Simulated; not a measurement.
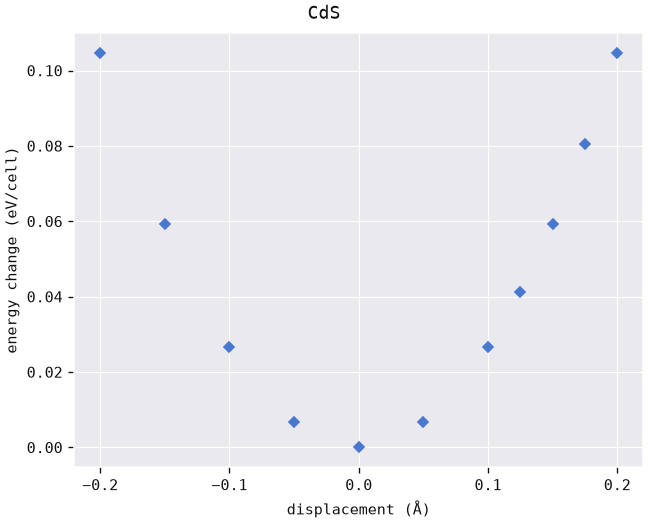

The picture above shows the energy change against displacement for CdS, space group F-43m (No. 216).

Structure:
```yaml
crystal:
  lattice:
    - [0.00000, 2.91000, 2.91000]
    - [2.91000, 0.00000, 2.91000]
    - [2.91000, 2.91000, 0.00000]
  atoms:
    - { symbol: Cd, position: [0.00000, 0.00000, 0.00000] }
    - { symbol: S, position: [0.75000, 0.75000, 0.75000] }
```

Method: all atoms of one element of a crystal moved along a line, all else fixed, by plane-wave density functional theory with PAW datasets, free energies less that of the undisturbed cell, pressure positive in compression; scalar-relativistic. Level: r2SCAN, no spin polarisation.

- wave cutoff: 500 eV
- k mesh: 8×8×8
- occupations: Gaussian
- smearing width: 0.05 eV
- k shift: (0, 0, 0) (mesh steps)
- start: as given
- moved element: Cd
- direction: (0, 1, 0) (Cartesian unit vector)

The points at displacement −0.15, −0.05, 0.1 and 0.2 follow from computed ones by symmetry.

From this curve and the settings, what does the calculation give for the force along the direction (sum over moved atoms), pressure and gap on the k mesh at the same points?

The force along the direction (sum over moved atoms) falls from 1.03 eV/Å at displacement −0.200 Å to −1.03 eV/Å at 0.200 Å, and changes sign near 0.000 Å. The pressure goes from 2.903 GPa at displacement −0.200 Å to 2.903 GPa at 0.200 Å, not monotonically, with a low of 1.919 GPa at 0.000 Å. The gap on the k mesh stays open and runs from 1.611 eV at displacement −0.200 Å to 1.611 eV at 0.200 Å, with its least value, 1.605 eV, at −0.050 Å.

```
displacement (Å)  force along the direction (sum over moved atoms) (eV/Å)  pressure (GPa)  gap on the k mesh (eV)
          -0.200                                                     1.03           2.903                   1.611
          -0.150                                                     0.78           2.476                   1.609
          -0.100                                                     0.53           2.168                   1.610
          -0.050                                                     0.27           1.981                   1.605
           0.000                                                     0.00           1.919                   1.611
           0.050                                                    -0.27           1.981                   1.605
           0.100                                                    -0.53           2.168                   1.610
           0.125                                                    -0.66           2.307                   1.609
           0.150                                                    -0.78           2.476                   1.609
           0.175                                                    -0.91           2.675                   1.610
           0.200                                                    -1.03           2.903                   1.611
```

Limits of the calculation: reference crystal is not relaxed.

Time and hardware: 7 of the runs behind this (r2SCAN single point; inputs of 2 atoms) needed 6.2 to 18 s of wall time each (median 18 s), on one thread of Arm Neoverse V1 (where recorded). Some hosts were shared, so the times are rough. The program was a development build.
